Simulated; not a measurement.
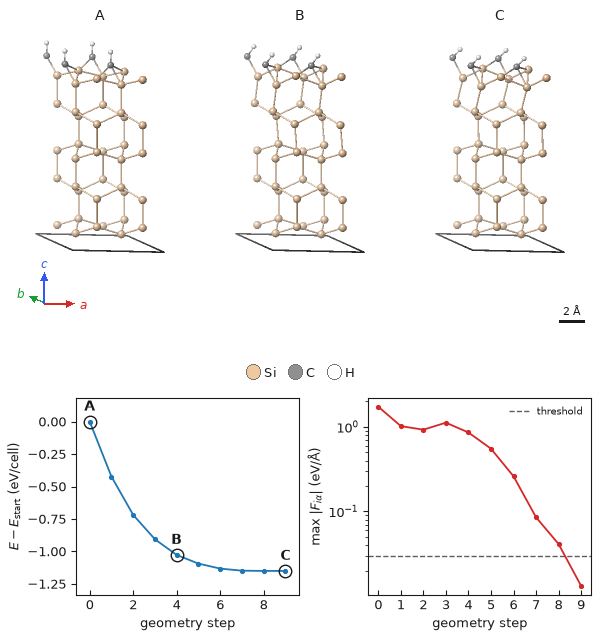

Frames of a constrained relaxation of a slab of composition Si₁₀HC (cut from the P6_3/mmc phase), marked on the history of the run. The picture is a ball-and-stick view of the 2 × 2 repeat of the cell, outlined in the plane, without the vacuum, seen slightly off an axis.

Case: CH put at a bridge Si-Si site. The slab is the (0 0 1) face of Si with CH on it. 5 atoms are held fixed.

Computed with DFT PBEsol, scalar-relativistic, plane waves, PAW. (plane-wave cutoff 420 eV; k-point mesh 9 × 9 × 1; occupations gaussian; smearing width 0.05 eV; collinear spin; dipole correction; atoms relaxed in a fixed cell; force threshold 0.03 eV/Å; at most 70 steps)

### What happens along the run?

After 9 geometry steps the energy has fallen by 1.150 eV per cell of the calculation. The largest force component left free by the constraints goes from 1.7 to 0.013 eV/Å. The largest move is that of the H atom, 1.45 Å at 75° to the normal (−c side). Largest moves by element: H 1.45 Å, C 0.63 Å, Si 0.61 Å. The lattice vectors keep their values. Among the contacts that change: Si–Si 2.307 → 2.524 Å, C–Si 2.097 → 2.009 Å, Si–Si 2.401 → 2.318 Å, C–Si 1.885 → 1.934 Å. Among the angles between lasting bonds that change: Si–C–H 144.1° → 102.0°, Si–Si–Si 106.8° → 132.9°, Si–Si–Si 109.4° → 94.0°. From step 0 to 4: the H atom moves most (0.78 Å), energy −1.027 eV per cell of the calculation. From step 4 to 9: the H atom moves most (0.67 Å), energy −0.123 eV per cell of the calculation.

| step | E − E(0), meV/atom | largest force component, eV/Å |
| --- | --- | --- |
| 0 | 0.00 | 1.7308 |
| 1 | -35.31 | 1.0208 |
| 2 | -59.89 | 0.9257 |
| 3 | -75.53 | 1.1212 |
| 4 | -85.58 | 0.8585 |
| 5 | -91.13 | 0.5522 |
| 6 | -94.33 | 0.2608 |
| 7 | -95.67 | 0.0854 |
| 8 | -95.82 | 0.0412 |
| 9 | -95.84 | 0.0132 |

Limits of the set-up: the periodic images lie only 3.8 Å apart, so the values are limited by the cell's size.

The PBEsol relaxation behind this (12 atoms in its input) took 23 min of wall time on one thread of Arm Neoverse V2, with a peak memory of 0.97 GiB. The command was `dft run input.yaml --threads 1 --pin off --max-ram 2560MiB --backend cpu --events-out ev --progress --plain --runs-dir out`. The host was shared with other jobs. The program was a development build.
